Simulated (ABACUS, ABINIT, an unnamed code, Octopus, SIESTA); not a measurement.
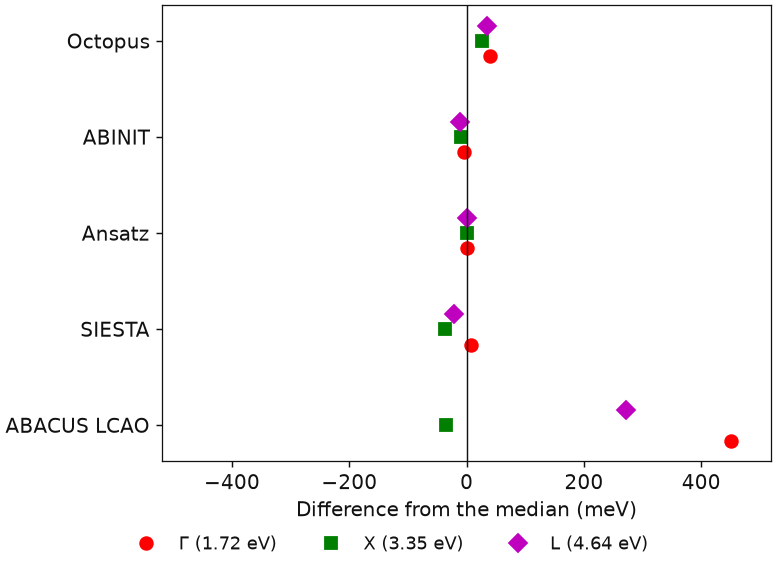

Lowest conduction level at each named k point, counted from the valence-band top at Γ, for zincblende GaN, space group F-43m (No. 216), 2 atoms in the primitive cell; cubic a = 4.507 Å. Five programs ran PBE (no spin polarisation, no spin-orbit coupling) on the same cell and 10×10×10 k mesh. The plot shows each result less the median of the plane-wave and real-space runs, which the legend gives. The cell is at 5 GPa in the unnamed code.

**How well do the programs agree?**

The plane-wave and real-space programs (unnamed code, ABINIT and Octopus) agree within 45 meV at these points. SIESTA departs by up to −37 meV (at X) and ABACUS LCAO departs by up to +451 meV (at Γ).

| program | kind | valence electrons | Γ (eV) | X (eV) | L (eV) |
| --- | --- | --- | --- | --- | --- |
| ABACUS LCAO | local basis | 18 | 2.168 | 3.320 | 4.910 |
| SIESTA | local basis | 18 | 1.724 | 3.318 | 4.618 |
| unnamed code | plane waves | 18 | 1.717 | 3.355 | 4.639 |
| ABINIT | plane waves | 18 | 1.713 | 3.345 | 4.628 |
| Octopus | real-space grid | 18 | 1.757 | 3.381 | 4.673 |

Settings. PseudoDojo NC SR 0.4.1 PBE standard, DZP LCAO (the cutoffs set its grid) basis, Fermi-Dirac smearing of 0.05 eV (ABACUS 3.10.1). PseudoDojo 0.4 standard (PBE files), Fermi-Dirac smearing of 0.05 eV (SIESTA). Unnamed-code PAW, 420 eV cutoff, Fermi-Dirac smearing of 0.05 eV (unnamed code). JTH PAW PBE v2.0, 707 eV cutoff, Fermi-Dirac smearing of 0.05 eV (ABINIT). pseudodojo_pbe (PseudoDojo 0.5, PBE), Fermi-Dirac smearing of 0.05 eV (Octopus).

LDA, GGA and most meta-GGA functionals understate gaps. The usual form of GaN is wurtzite. SIESTA and ABACUS LCAO: the basis of atomic orbitals isn't converged, which shifts gaps and empty levels. ABACUS LCAO: the atomic orbitals were generated for these runs and aren't a published set.

Wall time with 2 atoms in the input: PBE single point in the unnamed code, 1.6 s on one thread. The hosts were shared, and the unnamed code was a development build.
